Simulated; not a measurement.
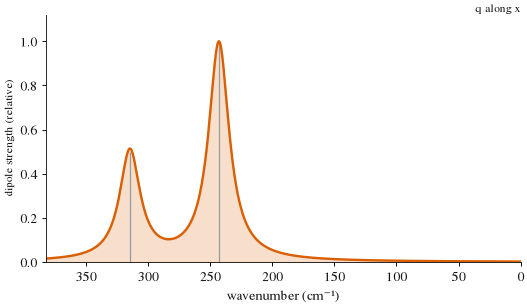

The picture above shows the polar optical modes, transverse and longitudinal, approaching the zone centre along x for Na₂S, space group Fm-3m (No. 225). Lines are broadened by Lorentzians of 20 cm⁻¹ full width; the spectrum is scaled to its strongest line.

Structure:
```
Na S
1.0
     0.00000    3.13596    3.13596
     3.13596    0.00000    3.13596
     3.13596    3.13596    0.00000
Na S
2 1
Direct
  0.25000 0.25000 0.25000
  0.75000 0.75000 0.75000
  0.00000 0.00000 0.00000
```

Method: optical phonons of an insulator on the approach to the zone centre along x, y and z with the field of polar modes, imaginary frequencies are negative; plane waves with PAW datasets. Level: LDA, no spin polarisation.

wave cutoff 420 eV; k mesh 8×8×8; occupations fixed; pressure 2 GPa.

### Which of the stronger lines are transverse and which longitudinal?

The transverse (TO, twofold) lines lie at 243.0 and the longitudinal (LO) ones at 314.7 cm⁻¹, the same along x, y and z by the cubic symmetry.

Cost: the LDA phonon run behind this needed 69 s (wall time) on one thread of Arm Neoverse V2, with a peak memory of 0.59 GiB. Launch command: `dft run input.yaml --threads 1 --pin off --max-ram 1228MiB --backend cpu --events-out ev --progress --plain --runs-dir out`. The host was shared with other jobs. The program was a development build.
